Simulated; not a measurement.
# Two runs on InP

System: InP (Cm, 8 atoms in the cell).
Method of the first run: DFT PBEsol, scalar-relativistic, plane waves, PAW, PAW set soft_1, no spin polarisation.

The structure derives from a Materials Project entry. Text and figures count atoms from 1; the logs count them from 0 in places.

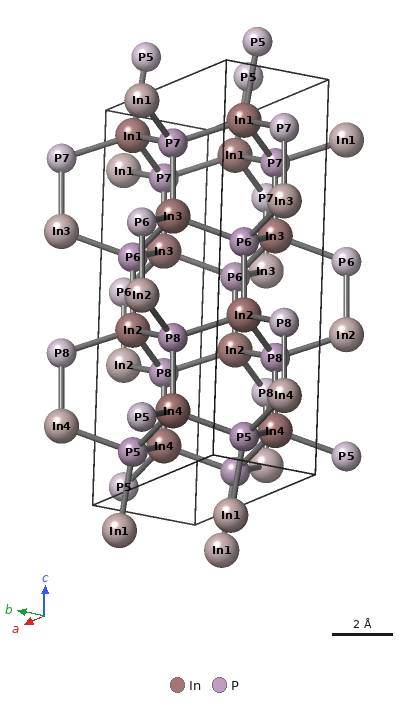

Fig. 1: The structure as given in the input (ball-and-stick view of the cell 2 times as large as that of the calculation, set on its symmetry axes, seen at an oblique angle; neighbours outside the cell are drawn fainter; atoms are numbered from 1 in the order of the input). An atom can appear more than once, as a periodic image. Near neighbours in the periodic cell (some may lie outside the picture): In has 4 P at 2.54 to 2.67 Å; P has 4 In at 2.54 to 2.67 Å.

## Input, the first run
```yaml
crystal:
  lattice:
    - [-4.1490345303, 0.0, 0.0]
    - [-2.0745172652, -3.5931693044, 0.0]
    - [-2.7660230202, -3.1939282706, 13.6230640086]
  atoms:
    - { symbol: In, position: [0.4652528633, -0.1389885467, 0.906362115] }
    - { symbol: In, position: [0.5763639744, 0.3054558978, 0.406362115] }
    - { symbol: In, position: [0.1874750856, -0.2500996578, 0.656362115] }
    - { symbol: In, position: [0.2985861967, 0.1943447867, 0.156362115] }
    - { symbol: P, position: [0.6458581367, 0.5834325467, 0.093638385] }
    - { symbol: P, position: [0.5347470256, 0.1389881022, 0.593638385] }
    - { symbol: P, position: [0.1458581367, -0.4165674533, 0.843638385] }
    - { symbol: P, position: [0.2569692478, 0.0278769911, 0.343638385] }
basis:
  ecutwfc: 420
kpoints:
  mp_grid: { grid: [7, 7, 2] }
hamiltonian:
  xc: pbesol
  pseudopotentials: { kind: paw, paw: { folder: soft_1 } }
scf:
  occupations: { method: gaussian, width: 0.05 }
output:
  forces: true
  stress: true
  eigenvalues: true
```

Command:
```bash
dft run input.yaml --threads 2 --pin off --max-ram 4096MiB --backend cpu --events-out ev --progress --plain --runs-dir out
```

Hardware: 2 threads of Arm Neoverse N1, 98 GiB of memory available, shared host.

## Output, shortened to warnings, some set-up lines, iterations and results (the first run)
```
Warning: [file] the record states the generating functional pbe (its physics header spells it `PBE`), which answers neither for hamiltonian.xc's functional nor for the pbesol family's — results may be inconsistent (PPs are generated against a specific XC)
Warning: [file] the record states the generating functional pbe (its physics header spells it `PBE`), which answers neither for hamiltonian.xc's functional nor for the pbesol family's — results may be inconsistent (PPs are generated against a specific XC)
Warning: crystal.symmetry: narrowed to the stabiliser of the k-point mesh — unitary ops 2 → 1; excluded 1 operation that carries a point of the 7×7×2 mesh (shift [0, 0, 0]) off the mesh (the run samples exactly the mesh kpoints.mp_grid names, as under crystal.symmetry.detect: false, and its converged state has the mesh's symmetry, not the crystal's; ε∞, the Born charges and the force constants of …
Basis set: ecut = 420 eV, 3905 PW (Γ), exchange–correlation on 60×60×192 points (8 copies of the dense FFT grid, shifted against one another)
Symmetry: 1 space group operations
k-points: 50 of 98 (time reversal used)
Initial density: superposition of atomic densities (chi_scale 0.1, normalization cell, long waves kept (reshape's long-wave potential 0.00 eV rms))
[...]
SCF iter   1: F=—  HF=-25064.341636 eV  |F-HF|=—  |Δ(HF+E_count)|=         —  Δρ=3.27e-2  dr2=3.10e0  ethr=3.10e-3  ⟨swp⟩=9.8  Hψ=10896  notcnv=0
SCF iter   2: F=—  HF=-25063.575483 eV  |F-HF|=—  |Δ(HF+E_count)|=   7.66e-1  Δρ=1.76e-2  dr2=6.26e-1  ethr=3.10e-3  ⟨swp⟩=2.2  Hψ=3273  notcnv=0  defer=162
SCF iter   3: F=—  HF=-25063.460282 eV  |F-HF|=—  |Δ(HF+E_count)|=   1.15e-1  Δρ=4.12e-3  dr2=4.14e-2  ethr=8.69e-4  ⟨swp⟩=2.7  Hψ=2885  notcnv=0  defer=162
SCF iter   4: F=—  HF=-25063.461048 eV  |F-HF|=—  |Δ(HF+E_count)|=   7.66e-4  Δρ=9.07e-4  dr2=3.15e-3  ethr=5.75e-5  ⟨swp⟩=2.9  Hψ=3889  notcnv=0  defer=162
SCF iter   5: F=—  HF=-25063.462599 eV  |F-HF|=—  |Δ(HF+E_count)|=   1.55e-3  Δρ=3.78e-4  dr2=6.50e-4  ethr=4.38e-6  ⟨swp⟩=3.0  Hψ=4287  notcnv=0  defer=112
SCF iter   6: F=—  HF=-25063.463017 eV  |F-HF|=—  |Δ(HF+E_count)|=   4.17e-4  Δρ=1.56e-4  dr2=2.39e-4  ethr=9.03e-7  ⟨swp⟩=2.0  Hψ=2723  notcnv=0  defer=112
SCF iter   7: F=—  HF=-25063.463008 eV  |F-HF|=—  |Δ(HF+E_count)|=   8.11e-6  Δρ=3.76e-5  dr2=2.90e-6  ethr=3.32e-7  ⟨swp⟩=2.1  Hψ=2549  notcnv=0  defer=112
SCF iter   8: F=—  HF=-25063.463011 eV  |F-HF|=—  |Δ(HF+E_count)|=   2.48e-6  Δρ=8.11e-6  dr2=2.74e-7  ethr=4.03e-9  ⟨swp⟩=3.2  Hψ=4447  notcnv=0  defer=112
SCF iter   9: F=-25063.463011 eV  HF=-25063.463011 eV  |F-HF|=4.04e-8  |Δ(HF+E_count)|=   1.49e-7  Δρ=3.04e-6  dr2=7.10e-8  ethr=1.39e-10  ⟨swp⟩=13.0  Hψ=10778  notcnv=0
SCF 1 converged in 9 iterations: F = -25063.463011 eV  dr2 = 7.10e-8
SCF converged after 9 iterations
Free energy (F): -25063.463011 eV
Harris-Foulkes:  -25063.463011 eV  (|F-HF|=4.04e-8)
Internal energy: -25063.463011 eV  (E = F + TS)
E sigma→0 (E₀):  -25063.463011 eV
Fermi energy:    7.198595 eV
--- Per-component energies (eV) ---
  E_band       = -219.147263
  E_kinetic    = 1148.924727
  E_local      = -5346.211828  (includes V_loc(G=0)·N_el)
  E_nonlocal   = 1444.411682
  E_hartree    = 2138.880559
  E_xc         = -853.060289
  E_vxc        = -600.012070  (∫ρ·V_xc dr)
  E_paw        = -18727.717167  (= ΣΔE_a)
  E_vpaw       = -1144.022859  (= ΣTr[D̂ρ^β])
  E_aug_tail   = 0.000546  (compensation charges beyond the density's cutoff)
  E_ewald      = -4869.819239
  E_core_change = 1.127999  (= ΣΔE_core)
  E_smearing   = -0.000000  (= −TS)
  E_closure    = -0.000000  (closes the sum)
  Σ components = -25063.463011   (vs F -25063.463011, Δ=0.00e0)
--- Forces (eV/Å), atoms counted from 1 ---
  atom   1  In    -0.30029462     0.17361775     0.40095339
  atom   2  In    -0.00074160     0.00044789    -0.03843835
  atom   3  In    -0.06820248     0.03951134    -0.05739486
  atom   4  In    -0.13241086     0.07674588     0.04909483
  atom   5  P      0.53409842    -0.30883796    -0.47766175
  atom   6  P     -0.00230991     0.00122242     0.03211965
  atom   7  P     -0.08944942     0.05129912     0.03428242
  atom   8  P      0.05930427    -0.03400289     0.05703589
  max |Σ_I F_I| component: 8.77e-6 eV/Å
--- Stress (GPa, compression-positive) ---
       -0.134497      -0.085683       1.346737
       -0.085683      -0.233755      -0.780831
        1.346737      -0.780831      -0.532360
  P = ⅓ Tr σ = -0.3002 GPa (-3.002 kbar)
```

The input of the second run differs as follows (lines with − go, lines with + come):
```diff
-basis:
-  ecutwfc: 420
+  eigensolver: { kind: davidson }
+  algorithm: density_mixing
```

What does this change do to the results?

The energy doesn't change within 0.01 meV per atom. The number of SCF iterations is the same. On the same kind of shared host the second run took about 1.6 times as long.

## Output, shortened to warnings, some set-up lines, iterations and results (the second run)
```
Warning: [file] the record states the generating functional pbe (its physics header spells it `PBE`), which answers neither for hamiltonian.xc's functional nor for the pbesol family's — results may be inconsistent (PPs are generated against a specific XC)
Warning: [file] the record states the generating functional pbe (its physics header spells it `PBE`), which answers neither for hamiltonian.xc's functional nor for the pbesol family's — results may be inconsistent (PPs are generated against a specific XC)
Warning: crystal.symmetry: narrowed to the stabiliser of the k-point mesh — unitary ops 2 → 1; excluded 1 operation that carries a point of the 7×7×2 mesh (shift [0, 0, 0]) off the mesh (the run samples exactly the mesh kpoints.mp_grid names, as under crystal.symmetry.detect: false, and its converged state has the mesh's symmetry, not the crystal's; ε∞, the Born charges and the force constants of …
Basis set: ecut = 420 eV, 3905 PW (Γ), exchange–correlation on 60×60×192 points (8 copies of the dense FFT grid, shifted against one another)
Symmetry: 1 space group operations
k-points: 50 of 98 (time reversal used)
Initial density: superposition of atomic densities (chi_scale 0.1, normalization cell, long waves kept (reshape's long-wave potential 0.00 eV rms))
[...]
SCF iter   1: F=—  HF=-25064.157136 eV  |F-HF|=—  |Δ(HF+E_count)|=         —  Δρ=3.15e-2  dr2=2.94e0  ethr=1.00e-1  ⟨swp⟩=4.9  Hψ=6518  notcnv=0
SCF iter   2: F=—  HF=-25063.560898 eV  |F-HF|=—  |Δ(HF+E_count)|=   5.96e-1  Δρ=1.86e-2  dr2=7.05e-1  ethr=4.08e-3  ⟨swp⟩=4.9  Hψ=5607  notcnv=0  defer=45
SCF iter   3: F=—  HF=-25063.466258 eV  |F-HF|=—  |Δ(HF+E_count)|=   9.46e-2  Δρ=4.63e-3  dr2=4.25e-2  ethr=6.14e-5  ⟨swp⟩=5.2  Hψ=11909  notcnv=0  defer=80
SCF iter   4: F=—  HF=-25063.460304 eV  |F-HF|=—  |Δ(HF+E_count)|=   5.95e-3  Δρ=1.51e-3  dr2=7.28e-3  ethr=5.90e-5  ⟨swp⟩=2.8  Hψ=4368  notcnv=0  defer=39
SCF iter   5: F=—  HF=-25063.462529 eV  |F-HF|=—  |Δ(HF+E_count)|=   2.22e-3  Δρ=4.46e-4  dr2=5.58e-4  ethr=1.01e-5  ⟨swp⟩=3.1  Hψ=4573  notcnv=0
SCF iter   6: F=—  HF=-25063.462983 eV  |F-HF|=—  |Δ(HF+E_count)|=   4.54e-4  Δρ=1.69e-4  dr2=5.82e-5  ethr=7.76e-7  ⟨swp⟩=4.1  Hψ=5911  notcnv=0
SCF iter   7: F=—  HF=-25063.463008 eV  |F-HF|=—  |Δ(HF+E_count)|=   2.51e-5  Δρ=4.22e-5  dr2=5.53e-6  ethr=8.08e-8  ⟨swp⟩=3.7  Hψ=5299  notcnv=0
SCF iter   8: F=—  HF=-25063.463011 eV  |F-HF|=—  |Δ(HF+E_count)|=   3.24e-6  Δρ=1.36e-5  dr2=1.30e-6  ethr=7.68e-9  ⟨swp⟩=4.0  Hψ=5846  notcnv=0
SCF iter   9: F=-25063.463011 eV  HF=-25063.463011 eV  |F-HF|=3.98e-8  |Δ(HF+E_count)|=   4.63e-8  Δρ=5.02e-6  dr2=7.60e-8  ethr=1.81e-9  ⟨swp⟩=3.7  Hψ=4351  notcnv=0
SCF 1 converged in 9 iterations: F = -25063.463011 eV  dr2 = 7.60e-8
  Residual-converged pass: ⟨swp⟩=5.0  Hψ=6674  notcnv=0  max |occ|·‖R‖ = 6.5e-6 eV (tolerance 6.7e-6 eV)  dr2=9.33e-8  dr2_onsite=3.67e-9  max |Δocc| = 3.3e-14
SCF converged after 9 iterations
Free energy (F): -25063.463011 eV
Harris-Foulkes:  -25063.463011 eV  (|F-HF|=3.98e-8)
Internal energy: -25063.463011 eV  (E = F + TS)
E sigma→0 (E₀):  -25063.463011 eV
Fermi energy:    7.198602 eV
--- Per-component energies (eV) ---
  E_band       = -219.149160
  E_kinetic    = 1148.923585
  E_local      = -5346.215497  (includes V_loc(G=0)·N_el)
  E_nonlocal   = 1444.413548
  E_hartree    = 2138.883938
  E_xc         = -853.059926
  E_vxc        = -600.011589  (∫ρ·V_xc dr)
  E_paw        = -18727.717964  (= ΣΔE_a)
  E_vpaw       = -1144.023054  (= ΣTr[D̂ρ^β])
  E_aug_tail   = 0.000546  (compensation charges beyond the density's cutoff)
  E_ewald      = -4869.819239
  E_core_change = 1.127999  (= ΣΔE_core)
  E_smearing   = -0.000000  (= −TS)
  E_closure    = -0.000000  (closes the sum)
  Σ components = -25063.463011   (vs F -25063.463011, Δ=0.00e0)
--- Forces (eV/Å), atoms counted from 1 ---
  atom   1  In    -0.30030874     0.17362573     0.40091499
  atom   2  In    -0.00074103     0.00044661    -0.03838627
  atom   3  In    -0.06820526     0.03951223    -0.05746180
  atom   4  In    -0.13243578     0.07676061     0.04909586
  atom   5  P      0.53408761    -0.30883187    -0.47762887
  atom   6  P     -0.00230805     0.00122152     0.03206074
  atom   7  P     -0.08943454     0.05129060     0.03432090
  atom   8  P      0.05930019    -0.03399994     0.05702640
  max |Σ_I F_I| component: 5.81e-5 eV/Å
--- Stress (GPa, compression-positive) ---
       -0.134421      -0.085670       1.346697
       -0.085670      -0.233665      -0.780808
        1.346697      -0.780808      -0.532255
  P = ⅓ Tr σ = -0.3001 GPa (-3.001 kbar)
```

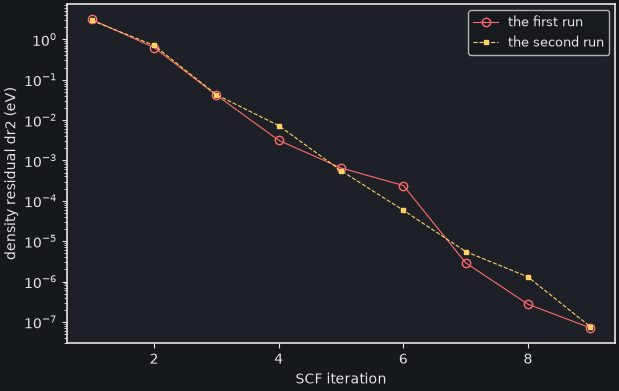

Fig. 2: Convergence of the two runs: density residual dr2 against the SCF iteration. The first run takes 9 iterations in all, and the second run takes 9.

## The two runs side by side

```csv
quantity,the first run,the second run
outcome,converged,converged
free energy per atom (eV),−3132.9329,−3132.9329
gap on the mesh (eV),0.45,0.45
pressure (GPa),−0.30,−0.30
largest force (eV/Å),0.780,0.780
SCF iterations,9,9
irreducible k-points,50,50
plane waves at Γ,3905,3905
wall time (shared host),37 s,61 s
```

For both runs: Warnings: the PAW datasets were made with another functional; the k-point mesh lowers the symmetry that the run can use.
